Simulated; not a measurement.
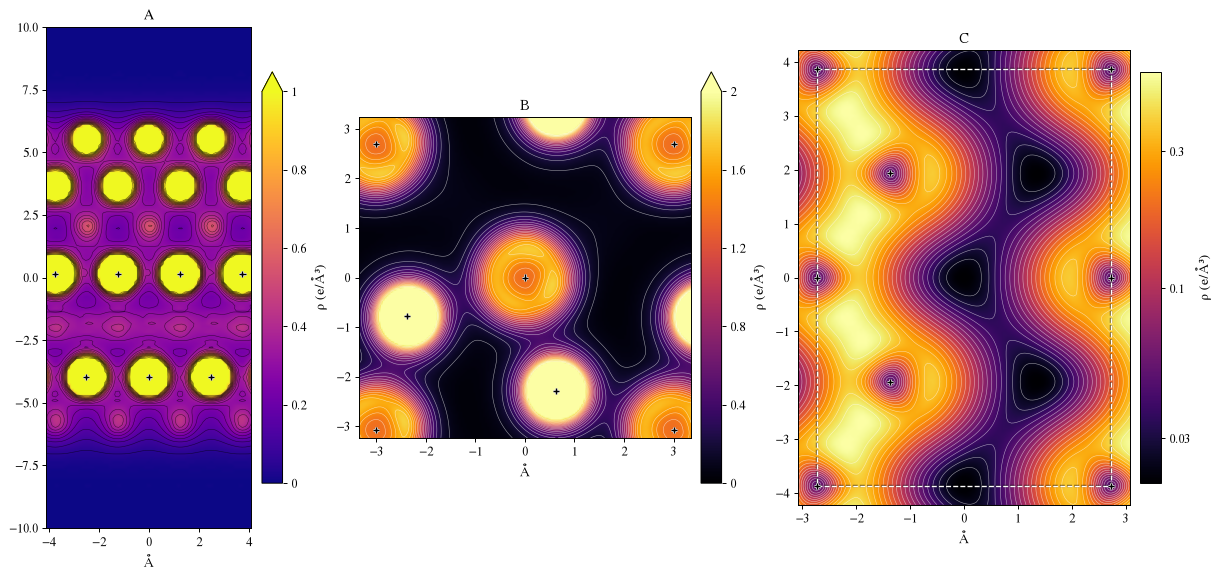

The valence electron density of 3 systems, each on a plane through atoms (crosses mark nuclei in the plane).

Computed with an electronic-structure code, DFT PBE, scalar-relativistic, plane waves, PAW.

System 1: Si, the (110) plane of the conventional cell. Space group Fd-3m.

```
CELL_PARAMETERS angstrom
5.46968 0.00000 0.00000
0.00000 5.46968 0.00000
0.00000 0.00000 5.46968
ATOMIC_POSITIONS crystal
Si 0.25000 0.25000 0.25000
Si 0.75000 0.75000 0.25000
Si 0.75000 0.25000 0.75000
Si 0.25000 0.75000 0.75000
Si 0.00000 0.00000 0.00000
Si 0.50000 0.50000 0.00000
Si 0.50000 0.00000 0.50000
Si 0.00000 0.50000 0.50000
```

System 2: Co (slab), the (010) plane of the calculation cell, a cut from vacuum to vacuum. Spin-polarised.

```
CELL_PARAMETERS angstrom
2.49377 0.00000 0.00000
-1.24688 4.57491 0.00000
0.00000 0.00000 26.74060
ATOMIC_POSITIONS crystal
Co 0.78274 0.56482 0.28247
Co 0.04824 0.09701 0.29315
Co 0.39452 0.78886 0.35175
Co 0.66301 0.32623 0.36284
Co 0.00549 0.01085 0.42312
Co 0.27421 0.54863 0.43460
Co 0.61709 0.23395 0.49422
Co 0.88573 0.77168 0.50578
Co 0.22861 0.45700 0.56540
Co 0.49733 0.99478 0.57688
Co 0.83981 0.67940 0.63716
Co 0.10830 0.21677 0.64825
Co 0.45458 0.90862 0.70685
Co 0.72007 0.44081 0.71753
```

System 3: LaInO$_{3}$, the (010) plane of the conventional cell. Space group Pnma.

```cif
data_structure
_symmetry_space_group_name_H-M 'P 1'
_symmetry_Int_Tables_number 1
_cell_length_a 6.0084
_cell_length_b 8.3451
_cell_length_c 5.7698
_cell_angle_alpha 90.000
_cell_angle_beta 90.000
_cell_angle_gamma 90.000
_cell_volume 289.30
loop_
_atom_site_label
_atom_site_type_symbol
_atom_site_fract_x
_atom_site_fract_y
_atom_site_fract_z
_atom_site_occupancy
La1 La 0.94472 0.25000 0.01708 1
La2 La 0.55528 0.75000 0.51708 1
La3 La 0.44472 0.25000 0.48292 1
La4 La 0.05528 0.75000 0.98292 1
In1 In 0.00000 0.00000 0.50000 1
In2 In 0.50000 0.00000 0.00000 1
In3 In 0.50000 0.50000 0.00000 1
In4 In 0.00000 0.50000 0.50000 1
O1 O 0.04997 0.25000 0.61902 1
O2 O 0.45003 0.75000 0.11902 1
O3 O 0.54997 0.25000 0.88098 1
O4 O 0.95003 0.75000 0.38098 1
O5 O 0.19729 0.06314 0.19509 1
O6 O 0.30271 0.93686 0.69509 1
O7 O 0.69729 0.43686 0.30491 1
O8 O 0.80271 0.56314 0.80491 1
O9 O 0.80271 0.93686 0.80491 1
O10 O 0.69729 0.06314 0.30491 1
O11 O 0.30271 0.56314 0.69509 1
O12 O 0.19729 0.43686 0.19509 1
```

Q: Match each panel to its system.

A: Panel A is system 2, Co: the plane holds Co. Co–Co (2.49 Å): ρ is about 0.35 e/Å³ halfway. Panel B is system 3, LaInO$_{3}$: the plane holds La and O. La–O (2.38 Å): ρ at the midpoint is about 0.49 e/Å³. Panel C is system 1, Si: the plane holds Si. Si–Si (2.37 Å): ρ at the midpoint is about 0.56 e/Å³.

Wall time of the runs: PBE cell relaxation (2 runs, 2 to 20 atoms), 1.9 to 33 s each on 2 to 8 threads; PBE relaxation (14 atoms), 18 min on 4 threads. They ran on various AMD EPYC and Intel Xeon processors. Launch command of the longest: `dft run input.yaml --threads 4 --pin off --max-ram 10240MiB --backend cpu --events-out ev --progress --plain --runs-dir out`. The times give a sense of scale, and aren't a controlled comparison. The hosts were shared with other jobs. The program was a development build.
